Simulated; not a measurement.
Here is a crystal structure:

```yaml
crystal:
  lattice:
    - [3.96920, 0.00000, 0.00000]
    - [-1.98460, 3.43742, 0.00000]
    - [0.00000, 0.00000, 18.81468]
  atoms:
    - { symbol: Te, position: [0.66667, 0.33333, 0.91424] }
    - { symbol: Te, position: [0.66667, 0.33333, 0.75243] }
    - { symbol: Pt, position: [0.00000, 0.00000, 0.87490] }
    - { symbol: Pt, position: [0.33333, 0.66667, 0.79177] }
    - { symbol: Te, position: [0.33333, 0.66667, 0.24757] }
    - { symbol: Te, position: [0.33333, 0.66667, 0.08576] }
    - { symbol: Pt, position: [0.66667, 0.33333, 0.20823] }
    - { symbol: Pt, position: [0.00000, 0.00000, 0.12510] }
    - { symbol: Te, position: [0.00000, 0.00000, 0.58091] }
    - { symbol: Te, position: [0.00000, 0.00000, 0.41909] }
    - { symbol: Pt, position: [0.33333, 0.66667, 0.54156] }
    - { symbol: Pt, position: [0.66667, 0.33333, 0.45844] }
```

### Before looking at a picture, describe the arrangement of atoms.

The solid is TePt. The structure has R-3m (No. 166) symmetry and a rhombohedral (trigonal R) lattice. Content of the cell: 6 Te, 6 Pt (Z = 6). Counting atoms within bonding range gives coordination numbers of Te 4 and Pt 3. Some metal-metal contacts may not be counted.

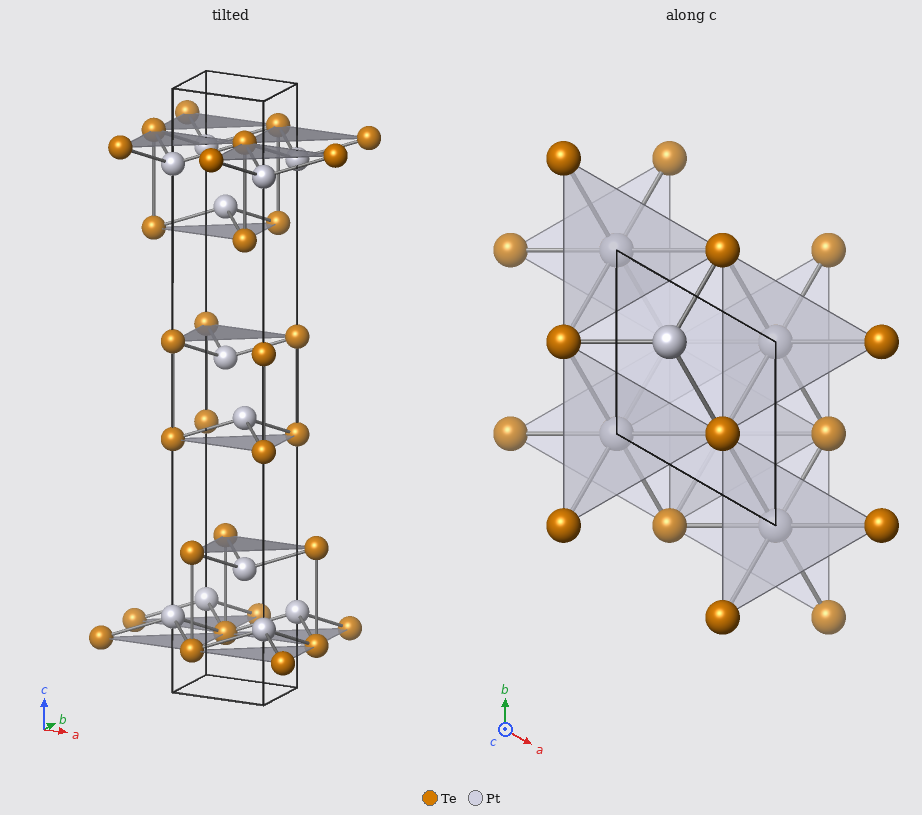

The crystal in a polyhedral representation, seen slightly off an axis and along the c axis. Lines trace the edges of the conventional unit cell. Some neighbours outside the box are added.

The initial geometry was a structure as deposited in the Crystallography Open Database. The cell was then strained or its atoms displaced on purpose. It went into a calculation with the program.

At this level of theory the cell isn't at rest (compressed, at 35 GPa and forces up to 5.6 eV/Å), so its distances can differ from those at equilibrium, the more so the softer the solid.

The PBE single point behind this (4 atoms in its input) took 49 s (wall time) on one thread (processor not recorded). Launch command: `dft run input.yaml --threads 1 --pin off --max-ram 1331MiB --backend cpu --events-out ev --progress --plain --runs-dir out`. The program was a development build.
